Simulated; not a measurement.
## A series of single points on TiAl

System: TiAl (2 atoms in the cell).
Method: DFT PBE, scalar-relativistic, plane waves, PAW, no spin polarisation.

The 5 runs differ only in the geometry, by a shift of atoms along one path in a fixed cell. The shift s is measured from run 3: Al2 moves along the Cartesian direction (0.58, 0.58, 0.58). The structure derives from an entry of the Crystallography Open Database.

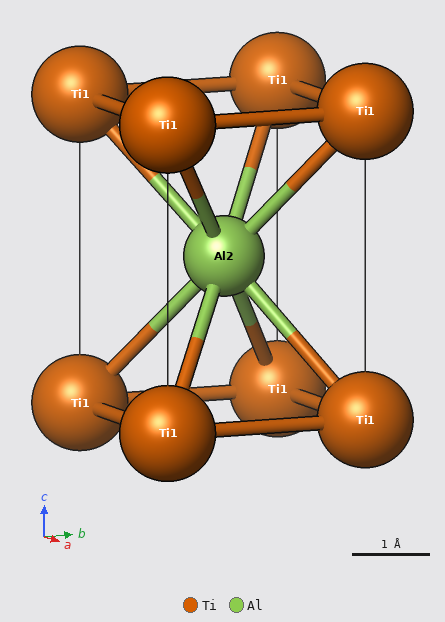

Figure 1. The structure of run 3 (ball-and-stick view of the cell of the calculation, seen slightly off an axis; atoms are numbered from 1 in the order of the input).

### Input of run 3
```yaml
crystal:
  lattice:
    - [2.8220914054, 0.0, 0.0]
    - [0.0, 2.8220914054, 0.0]
    - [0.0, 0.0, 4.0767651251]
  atoms:
    - { symbol: Ti, position: [0.0, 0.0, 0.0] }
    - { symbol: Al, position: [0.5051145603, 0.5051145603, 0.5035404926] }
basis:
  ecutwfc: 420
kpoints:
  mp_grid: { grid: [22, 22, 16] }
hamiltonian:
  xc: pbe
scf:
  occupations: { method: gaussian, width: 0.15 }
output:
  forces: true
  stress: true
  eigenvalues: true
```

Command:
```bash
dft run input.yaml --threads 1 --pin off --max-ram 2560MiB --backend cpu --events-out ev --progress --plain --runs-dir out
```

Lattice vectors (Å) and fractional positions of run 3:
```
   2.822091    0.000000    0.000000
   0.000000    2.822091    0.000000
   0.000000    0.000000    4.076765
Ti  0.000000  0.000000  0.000000
Al  0.505115  0.505115  0.503540
```

Run 4 differs from it as follows:
```diff
-    - { symbol: Al, position: [0.5051145603, 0.5051145603, 0.5035404926] }
+    - { symbol: Al, position: [0.5076718405, 0.5076718405, 0.5053107389] }
```

### Results, with one run withheld

| run | shift s of Al2 (Å) | free energy per atom, from the lowest run given (meV) | pressure (GPa) | force along the path (eV/Å) |
| --- | --- | --- | --- | --- |
| 1 | −0.1250 | 11.29 | 0.35 | 0.485 |
| 2 | −0.0750 | 2.25 | 0.11 | 0.240 |
| 3 | 0.0000 | 0.00 | 0.05 | −0.120 |
| 4 | 0.0125 | ? | ? | ? |
| 5 | 0.0500 | 6.00 | 0.21 | −0.361 |

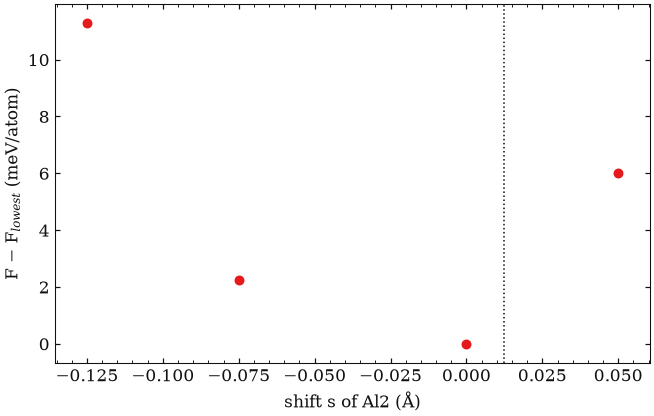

Figure 2. Free energy per atom of the runs given; the dotted line marks run 4.

Estimate the energy of run 4 from the others.

A quadratic polynomial in the coordinate, fitted to the 4 runs given, misses them by at most 0.01 meV per atom. With x = s + 0.0375, it reads F = −0.567 − 30.193 x + 1203.2 x² (meV per atom). At run 4 it gives 0.93 meV per atom, and the run itself gives 0.94. The slope of the fit gives a force −dF/ds of −0.180 eV/Å along the path (summed over the atoms that move), and the printed forces give −0.180 eV/Å. The fit has its minimum at s = −0.0250 Å.

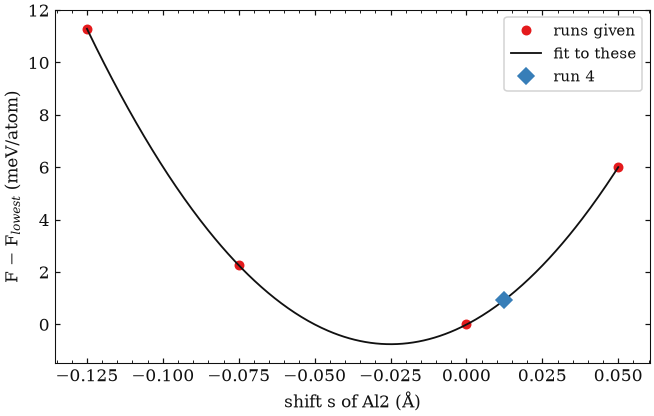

Figure 3. The fit and the withheld run.

### Output, shortened to warnings, some set-up lines, iterations and results (run 4)
```
Basis set: ecut = 420 eV, 649 PW (Γ), exchange–correlation on 40×40×60 points (8 copies of the dense FFT grid, shifted against one another)
Symmetry: 2 space group operations
k-points: 2037 of 7744 (time reversal used)
Initial density: superposition of atomic densities (neutral atoms: chi_scale 0, normalization atom), corrected by the library's trained network
[...]
SCF iter   1: F=—  HF=-3037.986826 eV  |F-HF|=—  |Δ(HF+E_count)|=         —  Δρ=3.60e-3  dr2=3.45e-3  ethr=1.77e-3  ⟨swp⟩=4.9  Hψ=121503  notcnv=0
SCF iter   2: F=—  HF=-3037.986504 eV  |F-HF|=—  |Δ(HF+E_count)|=   3.23e-4  Δρ=2.12e-3  dr2=1.61e-3  ethr=2.30e-5  ⟨swp⟩=1.0  Hψ=40754  notcnv=0
SCF iter   3: F=—  HF=-3037.986356 eV  |F-HF|=—  |Δ(HF+E_count)|=   1.47e-4  Δρ=1.39e-4  dr2=4.11e-6  ethr=1.07e-5  ⟨swp⟩=1.8  Hψ=27729  notcnv=0
SCF iter   4: F=—  HF=-3037.986358 eV  |F-HF|=—  |Δ(HF+E_count)|=   1.05e-6  Δρ=6.09e-5  dr2=2.71e-6  ethr=2.74e-8  ⟨swp⟩=2.1  Hψ=37404  notcnv=0
SCF iter   5: F=—  HF=-3037.986357 eV  |F-HF|=—  |Δ(HF+E_count)|=   6.66e-7  Δρ=2.52e-5  dr2=2.82e-7  ethr=1.81e-8  ⟨swp⟩=2.0  Hψ=31636  notcnv=0
SCF iter   6: F=-3037.986357 eV  HF=-3037.986357 eV  |F-HF|=3.80e-9  |Δ(HF+E_count)|=   2.85e-8  Δρ=6.37e-6  dr2=1.15e-8  ethr=6.67e-10  ⟨swp⟩=4.1  Hψ=70252  notcnv=0
SCF 1 converged in 6 iterations: F = -3037.986357 eV  dr2 = 1.15e-8
SCF converged after 6 iterations
Free energy (F): -3037.986357 eV
Harris-Foulkes:  -3037.986357 eV  (|F-HF|=3.80e-9)
Internal energy: -3037.965508 eV  (E = F + TS)
E sigma→0 (E₀):  -3037.975932 eV
Entropy (-TS):   -0.020849 eV (-10.424 meV/atom)
Fermi energy:    10.977118 eV
--- Per-component energies (eV) ---
  E_band       = -164.841517
  E_kinetic    = 296.452519
  E_local      = -1078.073403  (includes V_loc(G=0)·N_el)
  E_nonlocal   = 19.111631
  E_hartree    = 462.272848
  E_xc         = -137.740383
  E_vxc        = -151.614782  (∫ρ·V_xc dr)
  E_paw        = -1515.542950  (= ΣΔE_a)
  E_vpaw       = -175.262747  (= ΣTr[D̂ρ^β])
  E_aug_tail   = 0.000126  (compensation charges beyond the density's cutoff)
  E_ewald      = -1084.445896
  E_smearing   = -0.020849  (= −TS)
  E_closure    = 0.000000  (closes the sum)
  Σ components = -3037.986357   (vs F -3037.986357, Δ=0.00e0)
--- Forces (eV/Å), atoms counted from 1 ---
  atom   1  Ti     0.09435338     0.09435338     0.12262443
  atom   2  Al    -0.09435787    -0.09435787    -0.12258422
  max |Σ_I F_I| component: 4.02e-5 eV/Å
--- Stress (GPa, compression-positive) ---
        0.098312       0.015048       0.038314
        0.015048       0.098312       0.038314
        0.038314       0.038314       0.029584
  P = ⅓ Tr σ = 0.0754 GPa (0.754 kbar)
```

Cost: 5 timed runs behind this (PBE single point; inputs of 2 atoms) took 34 to 48 s of wall time each (median 35 s), on one thread of Intel Xeon 6975P-C (Granite Rapids). The hosts were shared, so the times are rough. The program was a development build.
